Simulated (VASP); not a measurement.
System: MgO2, space group Pa-3, 12 atoms in the cell.

```cif
data_structure
_symmetry_space_group_name_H-M 'P 1'
_symmetry_Int_Tables_number 1
_cell_length_a 4.8286
_cell_length_b 4.8286
_cell_length_c 4.8286
_cell_angle_alpha 90.000
_cell_angle_beta 90.000
_cell_angle_gamma 90.000
_cell_volume 112.58
loop_
_atom_site_label
_atom_site_type_symbol
_atom_site_fract_x
_atom_site_fract_y
_atom_site_fract_z
_atom_site_occupancy
Mg1 Mg 0.00000 0.00000 0.00000 1
Mg2 Mg 0.50000 0.00000 0.50000 1
Mg3 Mg 0.50000 0.50000 0.00000 1
Mg4 Mg 0.00000 0.50000 0.50000 1
O1 O 0.58942 0.91058 0.08942 1
O2 O 0.91058 0.08942 0.58942 1
O3 O 0.08942 0.58942 0.91058 1
O4 O 0.41058 0.41058 0.41058 1
O5 O 0.58942 0.58942 0.58942 1
O6 O 0.91058 0.41058 0.08942 1
O7 O 0.08942 0.91058 0.41058 1
O8 O 0.41058 0.08942 0.91058 1
```

Method: PBE, VASP PAW PBE potentials, release 54 (Mg, O), no spin polarisation, no spin-orbit coupling, 6×6×6 k mesh, 520 eV cutoff, Fermi-Dirac smearing of 0.05 eV (VASP 6.6.1).

What does the calculation give for the electronic structure? The path is Γ–X–M–Γ–R–X|M–R.

A wide-gap semiconductor or insulator. The gap along this path is 3.93 eV and indirect, from the valence-band top at Γ to the conduction-band bottom between Γ and R; the smallest direct gap is 4.06 eV, between Γ and X. At X the lowest conduction band lies only 0.08 eV higher. Two bands meet at the valence-band top at Γ: it is doubly degenerate (spin aside). The top valence band spans 0.6 eV and the lowest conduction band 0.6 eV. The direct gaps are 5.07 eV at R, 4.13 eV at X and 4.71 eV at M.

LDA, GGA and most meta-GGA functionals understate gaps. The cell is at 5 GPa in this functional. The cell is a database's computed one.

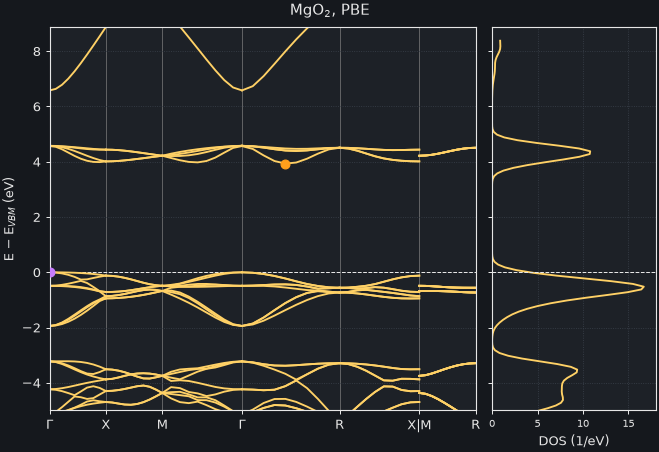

Band structure and density of states. Energies are counted from the top of the valence band. The DOS curve is built from the levels of the k mesh with Gaussians 0.55 eV wide, which also blur the band edges; ripples of that width can come from the mesh.

Cost: the PBE band structure behind this (12 atoms in its input) took 2.2 min of wall time on one MPI rank of Intel Xeon Platinum 8488C (Sapphire Rapids). The command was `mpirun -np 1 vasp_std > vasp.out`. The host was shared with other jobs.
